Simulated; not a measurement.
System: LiMg, space group R-3m (No. 166).

Starting cell:
```
Li Mg
1.0
     1.54830    0.89390    5.01710
    -1.54830    0.89390    5.01710
     0.00000   -1.78780    5.01710
Li Mg
1 1
Direct
  0.00000 0.00000 0.00000
  0.50000 0.50000 0.50000
```

One of the inputs:
```
crystal:
  lattice:
    - [1.4631339042, 0.8447407534, 4.6993792273]
    - [-1.4631339042, 0.8447407534, 4.6993792273]
    - [0.0, -1.6894815069, 4.6993792273]
  atoms:
    - { symbol: Li, position: [0.0, 0.0, 0.0] }
    - { symbol: Mg, position: [0.5, 0.5, 0.5] }
basis:
  ecutwfc: 420
kpoints:
  mp_grid: { grid: [18, 18, 18] }
hamiltonian:
  xc: pbesol
scf:
  occupations: { method: gaussian, width: 0.1 }
output:
  forces: true
  stress: true
  eigenvalues: true
relax:
  adjacent_minimum: "off"
  f_tol: 0.008
  max_steps: 50
  cell: { stress_tol: 0.08, p_target: 8.0 }
```

Launched with:
```bash
dft run input.yaml --threads 1 --pin off --max-ram 1331MiB --backend cpu --events-out ev --progress --plain --runs-dir out
```

Computed with an electronic-structure code: volume, enthalpy and cell of a crystal along a series of hydrostatic pressures at zero temperature, keeping its symmetry; changes are against the given cell; the k mesh follows the cell and the gap; plane waves with PAW datasets, Γ-centred k mesh. Level: PBEsol, no spin polarisation.

wave cutoff 420 eV; occupations Gaussian; k mesh at zero pressure 15×15×15; smearing width at zero pressure 0.1 eV.

The change of b equals the change of a; the change of c equals the change of a.

Predict the volume change and change of a against applied pressure. The applied pressure takes the values −3, 0, 3, 8, 15, 30, 60 GPa.

The volume change falls from 17.39 % at applied pressure −3 GPa to −50.00 % at 60 GPa. The change of a falls from 6.12 % at applied pressure −3 GPa to −25.55 % at 60 GPa. The solid is metallic at every point.

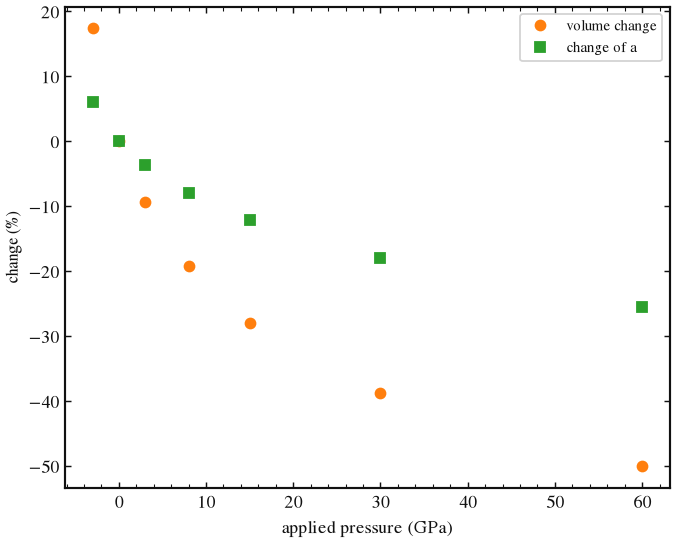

Cost: 7 timed runs behind this (inputs of 2 atoms) needed 57 s to 1.9 min of wall time each (median 99 s), on one thread of Arm Neoverse N1. For example: PBEsol cell relaxation, 58 s. The hosts were shared, so the times are rough. The program was a development build.
